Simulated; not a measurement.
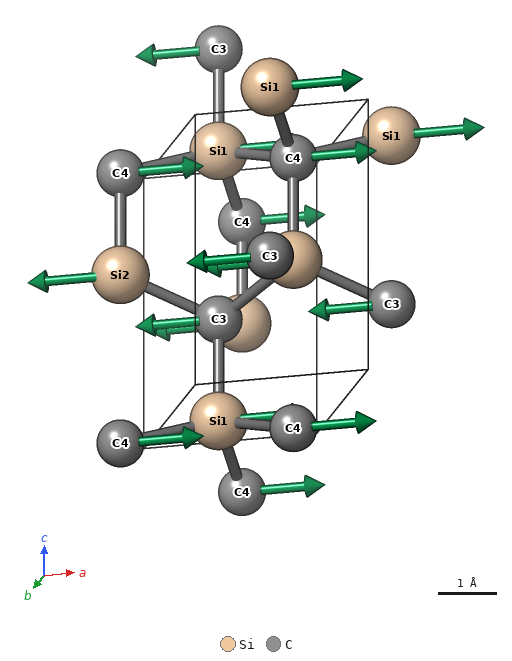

The lowest optical mode of a crystal of SiC, space group P6₃mc (No. 186), at the zone centre. The green arrows are the displacements of the atoms (eigenvector over the root of the mass), of arbitrary overall length and sign. Style: ball-and-stick. Shown: the cell of the calculation, from a free direction.

These are results of DFT PBEsol, scalar-relativistic, plane waves, PAW, not measurements.

Input
```yaml
crystal:
  lattice:
    - [3.0759438464, 0.0, 0.0]
    - [-1.5379719232, 2.6638455116, 0.0]
    - [0.0, 0.0, 5.0477648899]
  atoms:
    - { symbol: Si, position: [0.3333333333, 0.6666666667, 0.0045894448] }
    - { symbol: Si, position: [0.6666666667, 0.3333333333, 0.5045894448] }
    - { symbol: C, position: [0.3333333333, 0.6666666667, 0.3804105552] }
    - { symbol: C, position: [0.6666666667, 0.3333333333, 0.8804105552] }
basis:
  ecutwfc: 420
kpoints:
  mp_grid: { grid: [12, 12, 6] }
hamiltonian:
  xc: pbesol
scf:
  occupations: { method: fixed }
output:
  eigenvalues: true
phonons:
  method: dfpt
  dielectric: true
  rigid_motions: translations
  raman: true
  eigenvectors: true
```

Launched with:
```bash
dft run input.yaml --threads 1 --pin off --max-ram 4096MiB --backend cpu --events-out ev --progress --plain --runs-dir out
```

Frequencies are those without the non-analytic (LO–TO) term.

**Is this crystal at a minimum with respect to the drawn distortion?**

Yes: this softest mode has a real frequency, and so have all others here. That speaks for this wave vector alone: the rest of the zone wasn't checked in this run. This is the E₂ mode (doubly degenerate; one member of the set is drawn) at 7.59 THz, the lowest optical level, Raman-active by symmetry. All motion is along a; atoms of one kind move against one another, with no net shift of any sublattice; it mainly bends the C–Si bonds; the kinetic energy is shared as Si 73 %, C 27 %.

Time and hardware: the PBEsol phonon run behind this took 9.6 min of wall time on one thread of AMD EPYC 7R43 (Zen 3), with a peak memory of 1.6 GiB. The host was shared, so the time is rough. The program was a development build.
